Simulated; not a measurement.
Consider YbB₆.

The calculation's input:

```
crystal:
  lattice:
    - [4.1444, 0.0, 0.0]
    - [0.0, 4.1444, 0.0]
    - [0.0, 0.0, 4.1444]
  atoms:
    - { symbol: Yb, position: [0.0, 0.0, 0.0], spin: 1.0 }
    - { symbol: B, position: [0.5, 0.5, 0.793] }
    - { symbol: B, position: [0.5, 0.5, 0.207] }
    - { symbol: B, position: [0.5, 0.793, 0.5] }
    - { symbol: B, position: [0.793, 0.5, 0.5] }
    - { symbol: B, position: [0.5, 0.207, 0.5] }
    - { symbol: B, position: [0.207, 0.5, 0.5] }
hamiltonian:
  xc: pbesol
  pseudopotentials: { kind: paw }
magnetization:
  spin_polarized: true
kpoints:
  mp_grid: { grid: [7, 7, 7] }
scf:
  occupations: { method: fermi_dirac, width: 0.05 }
output:
  forces: true
  stress: true
  eigenvalues: true
  write_density: true
  write_potential: true
  elf: true
  volumetric_format: npy
relax:
  f_tol: 0.01
  max_steps: 40
  cell: { stress_tol: 0.05 }
```

Run with:

```sh
dft run input.yaml --threads 4 --pin off --max-ram 11264MiB --backend cpu --events-out ev --progress --plain --runs-dir out
```

Below, planes, directions and counts refer to the conventional cell (a = 4.10 Å, b = 4.10 Å, c = 4.10 Å, α = 90.00°, β = 90.00°, γ = 90.00°).

The fields are those of the run's last geometry, not of the input's.

Space group Pm-3m; no Hubbard U on the f states and no spin–orbit coupling; the program warned that a starting moment wasn't kept; spin-polarised, but the moments vanished.

Method: Kohn-Sham DFT of a periodic cell, PBEsol, built-in PAW.

Q: Predict the valence pseudo-density and electron localisation function between the atoms.

A: B–B (1.64 Å): the density is about 1.1 e/Å³ at the midpoint; the ELF peaks at about 0.95 between the atoms.
Yb–B (3.01 Å): ρ at the midpoint is about 0.13 e/Å³; the ELF peaks at about 0.55 in the valence shell of B, 0.9 Å from its nucleus, and drops to about 0.05 between the two atoms; no shared electron pair shows on this line.

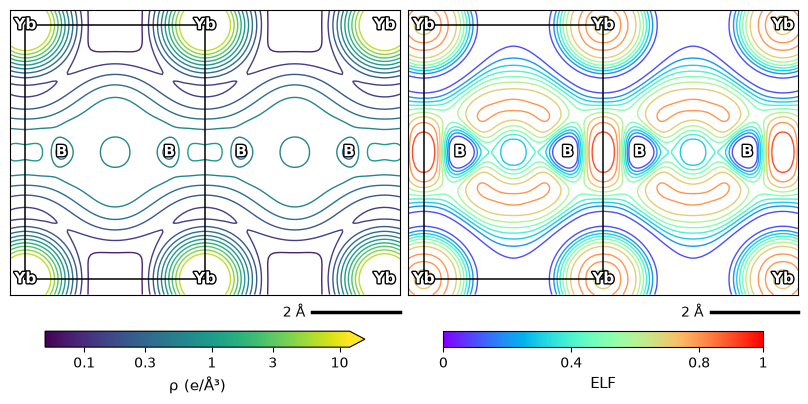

Computed valence pseudo-density and electron localisation function on the (101) plane of the conventional cell, in this order. Atoms just off the plane (B, 0.9 Å away) can leave unmarked features too.

Core electrons are frozen (PAW), and the valence fields are smoothed inside the atomic spheres.

Time and hardware: the PBEsol cell relaxation behind this (7 atoms in its input) took 12 s on 4 threads of Intel Xeon Platinum 8375C (Ice Lake), with a peak memory of 0.5 GiB. The host was shared with other jobs. The program was a development build.
